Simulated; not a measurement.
The input:

```
crystal:
  lattice:
    - [4.1266695282, 0.0, 0.0]
    - [0.0, 4.1266695282, 0.0]
    - [0.0, 0.0, 4.1266695282]
  atoms:
    - { symbol: Ti, position: [0.5, 0.0, 0.5] }
    - { symbol: Ti, position: [0.5, 0.5, 0.0] }
    - { symbol: Ti, position: [0.0, 0.5, 0.5] }
    - { symbol: Al, position: [0.0, 0.0, 0.0] }
    - { symbol: "N", position: [0.5, 0.5, 0.5] }
basis:
  ecutwfc: 420
kpoints:
  mp_grid: { grid: [10, 10, 10] }
  band_path:
    path:
      - [[0.0, 0.0, 0.0], [0.0, 0.5, 0.0], [0.5, 0.5, 0.0], [0.0, 0.0, 0.0], [0.5, 0.5, 0.5], [0.0, 0.5, 0.0]]
      - [[0.5, 0.5, 0.5], [0.5, 0.5, 0.0]]
    npoints: 14
hamiltonian:
  xc: pbe
scf:
  occupations: { method: gaussian, width: 0.1 }
  n_extra_bands: 12
output:
  forces: true
  stress: true
  eigenvalues: true
  populations: true
  dos: { projected: true, de: 0.02, nscf_kmesh: { grid: [15, 15, 15] } }
  bader: true
```

Launched with:
```bash
dft run input.yaml --threads 1 --pin off --max-ram 2560MiB --backend cpu --events-out ev --progress --plain --runs-dir out
```

What will the band structure and density of states look like? The path is Γ–X–M–Γ–R–X|R–M.

A metal: bands cross the Fermi level along this path. The last band that the electron count would fill rises to 0.05 eV above the Fermi level between R and M, leaving holes there, and the next band dips to 0.40 eV below it at R, holding electrons: an overlap of 0.45 eV. At Γ the nearest levels lie 1.79 eV below and 1.21 eV above the Fermi level. The density of states at the Fermi level isn't well fixed here: it changes fast, and within 0.3 eV it runs from 3 to 11 per eV and cell.

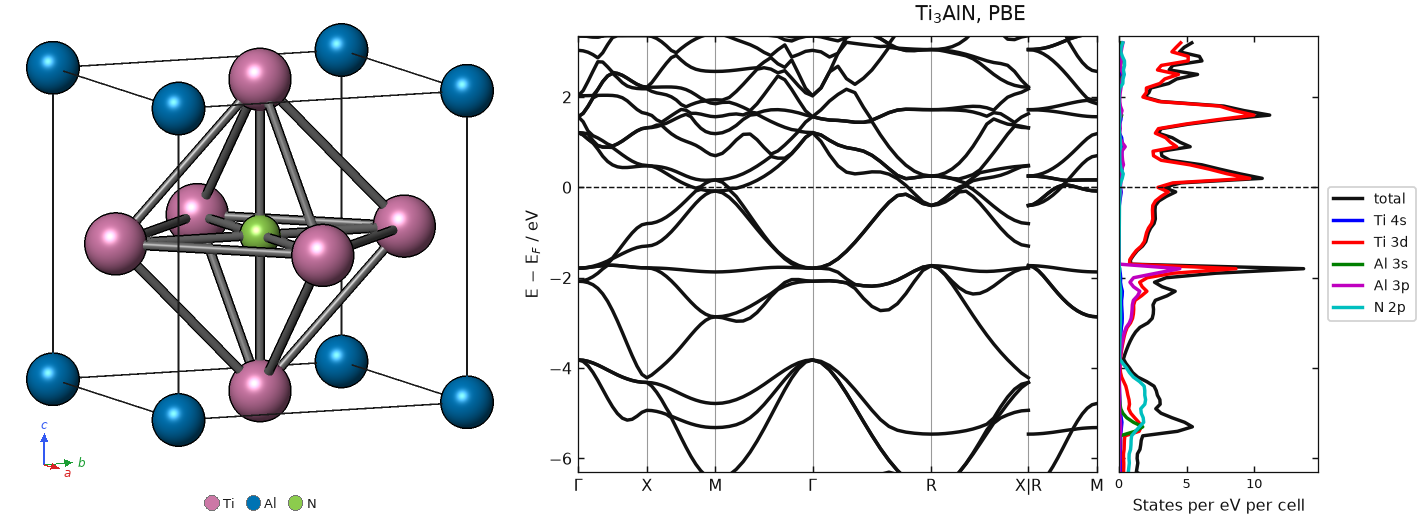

Band structure and density of states, beside the structure. Energies are counted from the Fermi level. The partial curves are projected on Löwdin-orthogonalised atomic shells.

A run of the PBE single point behind this (5 atoms in its input) took 1.7 min of wall time on one thread of Intel Xeon Platinum 8259CL (Skylake/Cascade Lake). The host was shared, so the time is rough. The program was a development build.
